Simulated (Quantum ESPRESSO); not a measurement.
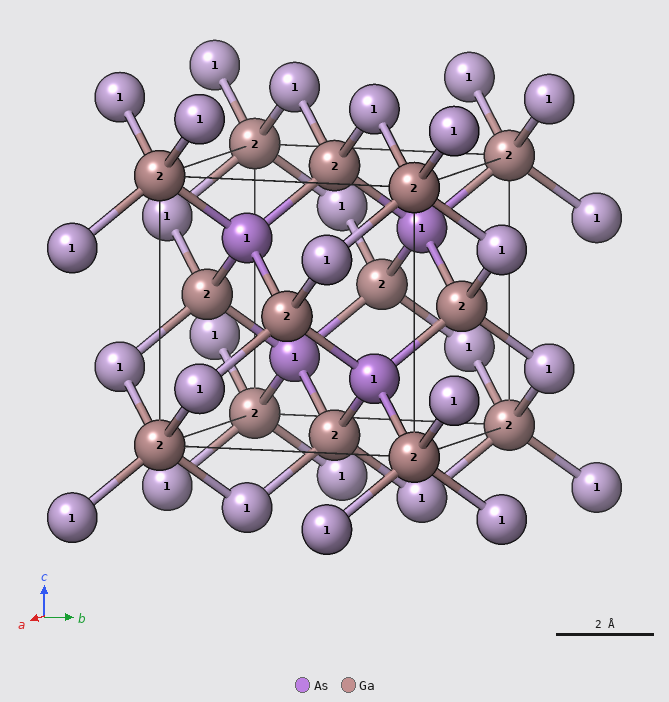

Figure 1. The structure as given in the input (ball-and-stick view of the cell 4 times as large as that of the calculation, set on its symmetry axes, seen slightly off an axis; neighbours outside the cell are drawn fainter; atoms are numbered from 1 in the order of the input). An atom can appear more than once, as a periodic image.

GaAs: single-point calculation

GaAs (2 atoms in the cell), computed with Kohn-Sham DFT of a periodic cell, PBE, SG15 PBE 1.2, no spin polarisation (Quantum ESPRESSO 7.5).

The structure derives from an entry of the Crystallography Open Database.

**Output**
```
This program is part of the open-source Quantum ESPRESSO suite
     for quantum simulation of materials; please cite
         "P. Giannozzi et al., J. Phys.:Condens. Matter 21 395502 (2009);
         "P. Giannozzi et al., J. Phys.:Condens. Matter 29 465901 (2017);
         "P. Giannozzi et al., J. Chem. Phys. 152 154105 (2020);
          URL
     in publications or presentations arising from this work. More details at

     Message from routine setup:
     using ibrav=0 with symmetry is DISCOURAGED, use correct ibrav instead

     K-points division:     npool     =       4
     Subspace diagonalization in iterative solution of the eigenvalue problem:
     a serial algorithm will be used

     G-vector sticks info
     --------------------
     sticks:   dense  smooth     PW     G-vecs:    dense   smooth      PW
     Sum        1393    1393    397                34015    34015    5209

     Using Slab Decomposition

     bravais-lattice index     =            0
     lattice parameter (alat)  =       7.5547  a.u.
     unit-cell volume          =     304.8842 (a.u.)^3
     number of atoms/cell      =            2
     number of atomic types    =            2
     number of electrons       =        18.00
     number of Kohn-Sham states=           15
     kinetic-energy cutoff     =      88.0000  Ry
     charge density cutoff     =     352.0000  Ry
     scf convergence threshold =      4.0E-10
     mixing beta               =       0.5000
     number of iterations used =            8  plain     mixing
     Exchange-correlation= PBE
                           (   1   4   3   4   0   0   0)

     celldm(1)=   7.554690  celldm(2)=   0.000000  celldm(3)=   0.000000
     celldm(4)=   0.000000  celldm(5)=   0.000000  celldm(6)=   0.000000

     crystal axes: (cart. coord. in units of alat)
               a(1) = (   0.000000   0.707107   0.707107 )
               a(2) = (   0.707107   0.000000   0.707107 )
               a(3) = (   0.707107   0.707107   0.000000 )

     reciprocal axes: (cart. coord. in units 2 pi/alat)
               b(1) = ( -0.707107  0.707107  0.707107 )
               b(2) = (  0.707107 -0.707107  0.707107 )
               b(3) = (  0.707107  0.707107 -0.707107 )

     PseudoPot. # 1 for As read from file:
     As_ONCV_PBE-1.2.upf
     Pseudo is Norm-conserving, Zval =  5.0
     Generated using ONCVPSP code by D. R. Hamann
     Using radial grid of  602 points,  6 beta functions with:
                l(1) =   0
                l(2) =   0
                l(3) =   1
                l(4) =   1
                l(5) =   2
                l(6) =   2

     PseudoPot. # 2 for Ga read from file:
     Ga_ONCV_PBE-1.2.upf
     Pseudo is Norm-conserving, Zval = 13.0
     Generated using ONCVPSP code by D. R. Hamann
     Using radial grid of  602 points,  6 beta functions with:
                l(1) =   0
                l(2) =   0
                l(3) =   1
                l(4) =   1
                l(5) =   2
                l(6) =   2

     atomic species   valence    mass     pseudopotential
     As                5.00    74.92160     As( 1.00)
     Ga               13.00    69.72300     Ga( 1.00)

     24 Sym. Ops. (no inversion) found

   Cartesian axes

     site n.     atom                  positions (alat units)
         1        As     tau(   1) = (   1.0606602   1.0606602   1.0606602  )
         2        Ga     tau(   2) = (   0.0000000   0.0000000   0.0000000  )

     number of k points=    16  Fermi-Dirac smearing, width (Ry)=  0.0037
                       cart. coord. in units 2pi/alat
        k(    1) = (   0.0000000   0.0000000   0.0000000), wk =   0.0092593
        k(    2) = (   0.1178511   0.1178511  -0.1178511), wk =   0.0740741
        k(    3) = (   0.2357023   0.2357023  -0.2357023), wk =   0.0740741
        k(    4) = (  -0.3535534  -0.3535534   0.3535534), wk =   0.0370370
        k(    5) = (   0.2357023   0.0000000  -0.0000000), wk =   0.0555556
        k(    6) = (   0.3535534   0.1178511  -0.1178511), wk =   0.2222222
        k(    7) = (  -0.2357023  -0.4714045   0.4714045), wk =   0.2222222
        k(    8) = (  -0.1178511  -0.3535534   0.3535534), wk =   0.2222222
        k(    9) = (   0.0000000  -0.2357023   0.2357023), wk =   0.1111111
        k(   10) = (   0.4714045   0.0000000  -0.0000000), wk =   0.0555556
        k(   11) = (  -0.1178511  -0.5892557   0.5892557), wk =   0.2222222
        k(   12) = (  -0.0000000  -0.4714045   0.4714045), wk =   0.1111111
        k(   13) = (  -0.7071068   0.0000000   0.0000000), wk =   0.0277778
        k(   14) = (  -0.2357023  -0.4714045   0.7071068), wk =   0.2222222
        k(   15) = (  -0.1178511  -0.3535534   0.5892557), wk =   0.2222222
        k(   16) = (  -0.7071068   0.2357023   0.0000000), wk =   0.1111111

     Dense  grid:    34015 G-vectors     FFT dimensions: (  45,  45,  45)

     Initial potential from superposition of free atoms

     starting charge      17.8922, renormalised to      18.0000
     Starting wfcs are random

     Self-consistent Calculation

     iteration #  1     ecut=    88.00 Ry     beta= 0.50
     Davidson diagonalization with overlap
     ethr =  1.00E-02,  avg # of iterations = 11.1

     Threshold (ethr) on eigenvalues was too large:
     Diagonalizing with lowered threshold

     Davidson diagonalization with overlap
     ethr =  4.68E-04,  avg # of iterations =  3.4

     total energy              =    -144.01021767 Ry
     estimated scf accuracy    <       0.07501836 Ry

     iteration #  2     ecut=    88.00 Ry     beta= 0.50
     Davidson diagonalization with overlap
     ethr =  4.17E-04,  avg # of iterations =  2.0

     total energy              =    -144.02536711 Ry
     estimated scf accuracy    <       0.00611212 Ry

     iteration #  3     ecut=    88.00 Ry     beta= 0.50
     Davidson diagonalization with overlap
     ethr =  3.40E-05,  avg # of iterations =  2.8

     total energy              =    -144.02569634 Ry
     estimated scf accuracy    <       0.00128531 Ry

     iteration #  4     ecut=    88.00 Ry     beta= 0.50
     Davidson diagonalization with overlap
     ethr =  7.14E-06,  avg # of iterations =  3.4

     total energy              =    -144.02573865 Ry
     estimated scf accuracy    <       0.00001425 Ry

     iteration #  5     ecut=    88.00 Ry     beta= 0.50
     Davidson diagonalization with overlap
     ethr =  7.92E-08,  avg # of iterations =  3.2

     total energy              =    -144.02574347 Ry
     estimated scf accuracy    <       0.00000174 Ry

     iteration #  6     ecut=    88.00 Ry     beta= 0.50
     Davidson diagonalization with overlap
     ethr =  9.69E-09,  avg # of iterations =  1.9

     total energy              =    -144.02574376 Ry
     estimated scf accuracy    <       0.00000005 Ry

     iteration #  7     ecut=    88.00 Ry     beta= 0.50
     Davidson diagonalization with overlap
     ethr =  2.60E-10,  avg # of iterations =  2.1

     total energy              =    -144.02574378 Ry
     estimated scf accuracy    <       0.00000001 Ry

     iteration #  8     ecut=    88.00 Ry     beta= 0.50
     Davidson diagonalization with overlap
     ethr =  8.30E-11,  avg # of iterations =  1.9

     total energy              =    -144.02574378 Ry
     estimated scf accuracy    <          4.9E-10 Ry

     iteration #  9     ecut=    88.00 Ry     beta= 0.50
     Davidson diagonalization with overlap
     ethr =  2.73E-12,  avg # of iterations =  2.1

     End of self-consistent calculation

          k = 0.0000 0.0000 0.0000 (  4279 PWs)   bands (ev):

    -7.6067  -7.6067  -7.6067  -7.5282  -7.5282  -5.5028   7.2114   7.2114
     7.2114   7.7213  10.9430  10.9430  10.9430  14.8106  17.3650

          k = 0.1179 0.1179-0.1179 (  4264 PWs)   bands (ev):

    -7.6288  -7.6008  -7.6008  -7.5283  -7.5283  -5.1832   4.4999   6.8315
     6.8315   8.8390  11.4901  11.4901  11.8926  16.1685  16.2745

          k = 0.2357 0.2357-0.2357 (  4248 PWs)   bands (ev):

    -7.6674  -7.5910  -7.5910  -7.5265  -7.5265  -4.3575   1.8360   6.2867
     6.2867   8.4212  11.9072  11.9072  14.4583  15.9845  16.9025

          k =-0.3536-0.3536 0.3536 (  4236 PWs)   bands (ev):

    -7.6848  -7.5875  -7.5875  -7.5243  -7.5243  -3.7415   0.5769   6.0722
     6.0722   8.2041  11.8457  11.8457  14.9704  17.6089  19.1361

          k = 0.2357 0.0000-0.0000 (  4244 PWs)   bands (ev):

    -7.6407  -7.5949  -7.5949  -7.5334  -7.5250  -5.0765   4.5030   6.1999
     6.1999   9.7196  10.3262  12.4916  12.4916  14.6914  16.8819

          k = 0.3536 0.1179-0.1179 (  4246 PWs)   bands (ev):

    -7.6707  -7.5863  -7.5839  -7.5362  -7.5225  -4.4071   2.4752   5.3528
     5.6442   9.7056  10.9881  12.8651  13.2883  16.0276  18.0033

          k =-0.2357-0.4714 0.4714 (  4264 PWs)   bands (ev):

    -7.6892  -7.5834  -7.5793  -7.5318  -7.5229  -3.6107   0.8260   4.5774
     5.5746   9.5315  11.6734  12.9883  14.2618  17.0816  18.7833

          k =-0.1179-0.3536 0.3536 (  4246 PWs)   bands (ev):

    -7.6826  -7.5847  -7.5832  -7.5284  -7.5269  -3.8363   1.2428   4.3794
     6.0125   9.6723  11.9427  12.5284  14.3510  16.2873  17.2427

          k = 0.0000-0.2357 0.2357 (  4247 PWs)   bands (ev):

    -7.6552  -7.5940  -7.5907  -7.5311  -7.5261  -4.6873   3.0953   5.1203
     6.6855   9.7882  11.7062  11.7909  12.8649  15.2482  17.0980

          k = 0.4714 0.0000-0.0000 (  4228 PWs)   bands (ev):

    -7.6941  -7.5705  -7.5705  -7.5465  -7.5185  -3.9469   1.8585   4.9884
     4.9884   8.7796   9.8487  15.2421  15.2421  15.8467  19.1682

          k =-0.1179-0.5893 0.5893 (  4246 PWs)   bands (ev):

    -7.7058  -7.5684  -7.5643  -7.5458  -7.5186  -3.2571   0.8078   3.9420
     4.8354   9.0576  10.5408  14.8508  15.5218  17.8484  19.5572

          k =-0.0000-0.4714 0.4714 (  4241 PWs)   bands (ev):

    -7.6984  -7.5767  -7.5695  -7.5363  -7.5248  -3.1931   0.7587   3.2457
     5.2584   9.4448  13.0788  14.3858  14.7389  14.9593  16.9011

          k =-0.7071 0.0000 0.0000 (  4264 PWs)   bands (ev):

    -7.7164  -7.5578  -7.5578  -7.5536  -7.5153  -3.0025   0.3969   4.5372
     4.5372   8.6691   8.8603  17.3764  17.3764  18.1819  20.5335

          k =-0.2357-0.4714 0.7071 (  4237 PWs)   bands (ev):

    -7.6908  -7.5798  -7.5729  -7.5385  -7.5221  -3.6959   1.4125   4.0040
     5.1641  10.6382  11.0687  12.3082  15.0430  16.6141  18.3530

          k =-0.1179-0.3536 0.5893 (  4262 PWs)   bands (ev):

    -7.6981  -7.5792  -7.5680  -7.5360  -7.5245  -3.1921   0.7217   3.5562
     4.7571  10.8115  11.5686  13.4149  14.6216  15.8458  19.3829

          k =-0.7071 0.2357 0.0000 (  4246 PWs)   bands (ev):

    -7.7070  -7.5711  -7.5619  -7.5430  -7.5210  -2.9594   0.5320   3.8693
     4.0128  10.4823  10.6584  14.3248  14.6256  18.2437  19.5033

     the Fermi energy is     7.4941 ev

!    total energy              =    -144.02574378 Ry
     estimated scf accuracy    <          1.4E-10 Ry
     smearing contrib. (-TS)   =      -0.00000438 Ry
     internal energy E=F+TS    =    -144.02573940 Ry

     The total energy is F=E-TS. E is the sum of the following terms:
     one-electron contribution =     -82.67133847 Ry
     hartree contribution      =      52.91411494 Ry
     xc contribution           =     -21.25840055 Ry
     ewald contribution        =     -93.01011532 Ry

     convergence has been achieved in   9 iterations

     Forces acting on atoms (cartesian axes, Ry/au):

     atom    1 type  1   force =    -0.00000000   -0.00000000    0.00000000
     atom    2 type  2   force =     0.00000000    0.00000000   -0.00000000

     Total force =     0.000000     Total SCF correction =     0.000000

     Computing stress (Cartesian axis) and pressure

          total   stress  (Ry/bohr**3)                   (kbar)     P=       34.65
   0.00023552   0.00000000   0.00000000           34.65        0.00        0.00
   0.00000000   0.00023552   0.00000000            0.00       34.65        0.00
   0.00000000   0.00000000   0.00023552            0.00        0.00       34.65

=------------------------------------------------------------------------------=
   JOB DONE.
=------------------------------------------------------------------------------=
```

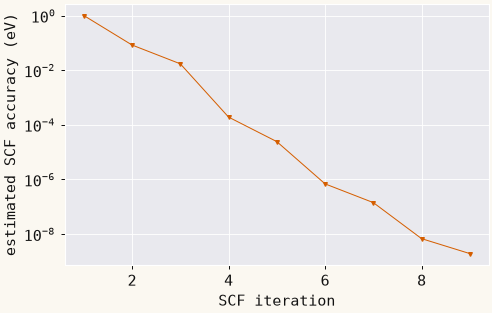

Figure 2. Convergence of the self-consistent field: estimated SCF accuracy against the iteration. The field takes 9 iterations in all.

The run was set up as follows.

**The input**
```
&CONTROL
  calculation = 'scf'
  prefix = 'pwscf'
  outdir = './tmp'
  pseudo_dir = './pseudo'
  tprnfor = .true.
  tstress = .true.
  disk_io = 'nowf'
/
&SYSTEM
  ibrav = 0
  nat = 2
  ntyp = 2
  ecutwfc = 88
  nbnd = 15
  occupations = 'smearing'
  smearing = 'fd'
  degauss = 0.00367493
/
&ELECTRONS
  conv_thr = 4d-10
  electron_maxstep = 120
  mixing_beta = 0.5
/
ATOMIC_SPECIES
As    74.9216 As_ONCV_PBE-1.2.upf
Ga    69.7230 Ga_ONCV_PBE-1.2.upf
CELL_PARAMETERS angstrom
   0.0000000000    2.8268500000    2.8268500000
   2.8268500000    0.0000000000    2.8268500000
   2.8268500000    2.8268500000    0.0000000000
ATOMIC_POSITIONS crystal
As     0.7500000000    0.7500000000    0.7500000000
Ga     0.0000000000    0.0000000000    0.0000000000
K_POINTS automatic
6 6 6 0 0 0
```

Run as:
```bash
OMP_NUM_THREADS=1 mpirun -n 4 pw.x -nk 4 -in pw.in > pw.out
```

**Results in brief**

| quantity | value |
| --- | --- |
| outcome | converged |
| space group (tolerance 0.01 Å) | F-43m (216) |
| electrons treated | 18 |
| free energy | −1959.5701 eV |
| Fermi energy | 7.494 eV |
| gap on the k-point mesh | 0.51 eV |
| pressure | 3.46 GPa |
| largest force (length of the vector) | under 0.001 eV/Å |
| hardware | 4 threads of Intel Xeon (Granite Rapids), 128 GiB of memory available, shared host |
| wall time | 4.5 s (CPU time 16 s) |
| peak memory | 0.32 GiB |
